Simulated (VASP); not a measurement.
## A series of single points on TiO

System: TiO (2 atoms in the cell).
Method: Kohn-Sham DFT of a periodic cell, PBEsol, VASP PAW PBE potentials, recommended, no spin polarisation (VASP 6.6.1).

The 7 runs differ only in the geometry, by an even scaling of the cell at fixed fractional positions. The structure derives from an entry of the Crystallography Open Database.

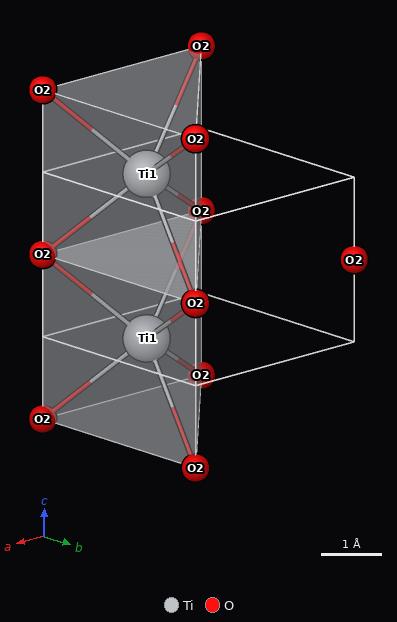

Figure 1. The structure of run 4 (polyhedral view of the cell of the calculation, seen at an oblique angle; polyhedra are completed across the faces of the cell; atoms are numbered from 1 in the order of the input).

**INCAR of run 4**
```
SYSTEM = TiO
PREC = Accurate ; ENCUT = 520
EDIFF = 1E-7 ; ISMEAR = -1
SIGMA = 0.05 ; LREAL = .False.
LASPH = .True. ; NELM = 60
ALGO = Normal ; ISIF = 2
LWAVE = .False. ; LCHARG = .True.
GGA = PS ; LELF = .True.
LVHAR = .True. ; NBANDS = 16
```

**KPOINTS of run 4**
```
regular mesh
0
Gamma
  10 10 8
  0 0 0
```

**POSCAR of run 4**
```
TiO
1.0
    3.0310000000      0.0000000000      0.0000000000
   -1.5155000000      2.6249229989      0.0000000000
    0.0000000000      0.0000000000      3.2377000000
Ti O
1 1
Direct
    0.6666666667      0.3333333333      0.0000000000
    0.0000000000      0.0000000000      0.5000000000
```

Command:
```bash
cat potpaw_PBE.64/Ti_sv/POTCAR potpaw_PBE.64/O/POTCAR > POTCAR
mpirun -np 1 vasp_std > vasp.out
```

Lattice vectors (Å) and fractional positions of run 4:
```
   3.031000    0.000000    0.000000
  -1.515500    2.624923    0.000000
   0.000000    0.000000    3.237700
Ti  0.666667  0.333333  0.000000
O   0.000000  0.000000  0.500000
```

Run 6 has the same physical settings and fractional positions; its lattice vectors (Å) are:
```
   3.070886    0.000000    0.000000
  -1.535443    2.659465    0.000000
   0.000000    0.000000    3.280306
```

**Results, with one run withheld**

| run | volume per atom (Å³) | free energy per atom, from the lowest run given (meV) | pressure (GPa) |
| --- | --- | --- | --- |
| 1 | 12.107 | 0.00 | −37.11 |
| 2 | 12.365 | 60.37 | −38.37 |
| 3 | 12.622 | 122.59 | −39.41 |
| 4 | 12.880 | 186.34 | −40.27 |
| 5 | 13.137 | 251.35 | −40.96 |
| 6 | 13.395 | ? | ? |
| 7 | 13.653 | 384.17 | −41.93 |

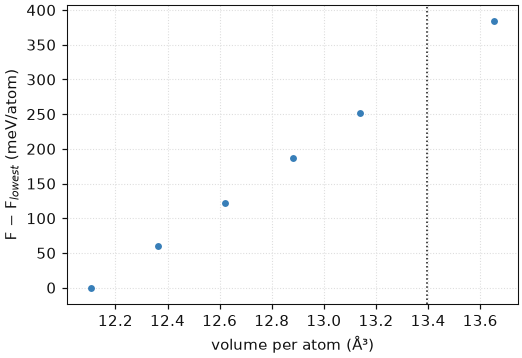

Figure 2. Free energy per atom of the runs given; the dotted line marks run 6.

What should run 6 give?

A cubic polynomial in V^(−2/3) (the Birch–Murnaghan form), fitted to the 6 runs given, misses them by at most 0.08 meV per atom. With x = V^(−2/3) − 0.18297 Å⁻², it reads F = 160.75 − 26010 x + 2.8934e+05 x² + 9.8569e+05 x³ (meV per atom). At run 6 it gives 317.40 meV per atom, and the run itself gives 317.37. The slope of the fit gives a pressure −dF/dV of −41.28 GPa there, and the run prints −41.51 GPa. The two needn't agree exactly: the fit is approximate, and the printed stress carries an error of its own. The fit has no minimum inside this range.

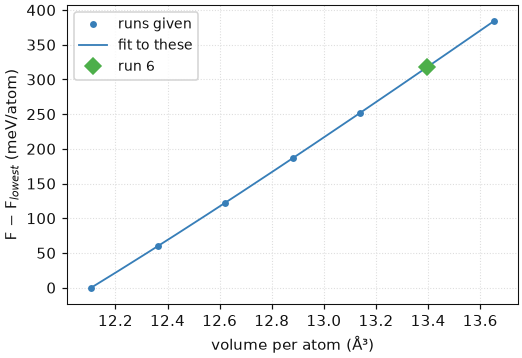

Figure 3. The fit and the withheld run.

**OSZICAR and lines of OUTCAR (run 6)**
```
N       E                     dE             d eps       ncg     rms          rms(c)
DAV:   1     0.163847189335E+03    0.16385E+03   -0.96520E+03  2240   0.133E+03
DAV:   2    -0.623922677554E+01   -0.17009E+03   -0.16212E+03  2552   0.363E+02
DAV:   3    -0.206604492387E+02   -0.14421E+02   -0.14343E+02  3944   0.984E+01
DAV:   4    -0.209713508437E+02   -0.31090E+00   -0.31077E+00  2504   0.128E+01
DAV:   5    -0.209772948440E+02   -0.59440E-02   -0.59439E-02  3008   0.155E+00    0.118E+01
DAV:   6    -0.179628564936E+02    0.30144E+01   -0.17644E+01  3080   0.414E+01    0.728E+00
DAV:   7    -0.173757700894E+02    0.58709E+00   -0.21650E+00  3120   0.167E+01    0.229E+00
DAV:   8    -0.173051050499E+02    0.70665E-01   -0.51321E-01  2744   0.713E+00    0.106E+00
DAV:   9    -0.172943273436E+02    0.10778E-01   -0.12071E-01  2552   0.413E+00    0.524E-01
DAV:  10    -0.172907148929E+02    0.36125E-02   -0.16147E-02  3344   0.134E+00    0.135E-01
DAV:  11    -0.172904177267E+02    0.29717E-03   -0.12589E-03  2552   0.397E-01    0.433E-02
DAV:  12    -0.172904150823E+02    0.26444E-05   -0.54405E-05  2640   0.736E-02    0.197E-02
DAV:  13    -0.172904109691E+02    0.41132E-05   -0.13701E-05  2720   0.257E-02    0.640E-03
DAV:  14    -0.172904112358E+02   -0.26671E-06   -0.11273E-06  2824   0.121E-02    0.170E-03
DAV:  15    -0.172904113863E+02   -0.15049E-06   -0.18142E-07  2344   0.373E-03    0.113E-03
DAV:  16    -0.172904114308E+02   -0.44523E-07   -0.28066E-08  1232   0.164E-03
   1 F= -.17290411E+02 E0= -.17289839E+02  d E =-.114442E-02
[... from OUTCAR:]
  free energy    TOTEN  =       -17.29041143 eV
  energy without entropy =      -17.28926701  energy(sigma->0) =      -17.28983922
 E-fermi :   6.9664     XC(G=0): -11.3477     alpha+bet :-13.2810
  free  energy   TOTEN  =       -17.2904114308 eV
  energy  without entropy=      -17.2892670121  energy(sigma->0) =      -17.28983922
```

Wall-clock times with 2 atoms in the input: PBEsol equation of state (6 runs), 9 to 11 s each; PBEsol single point, 10 s. They ran on one MPI rank of Intel Xeon 6975P-C (Granite Rapids). Each time covers all that its run computed. The hosts were shared with other jobs, which can slow a run.
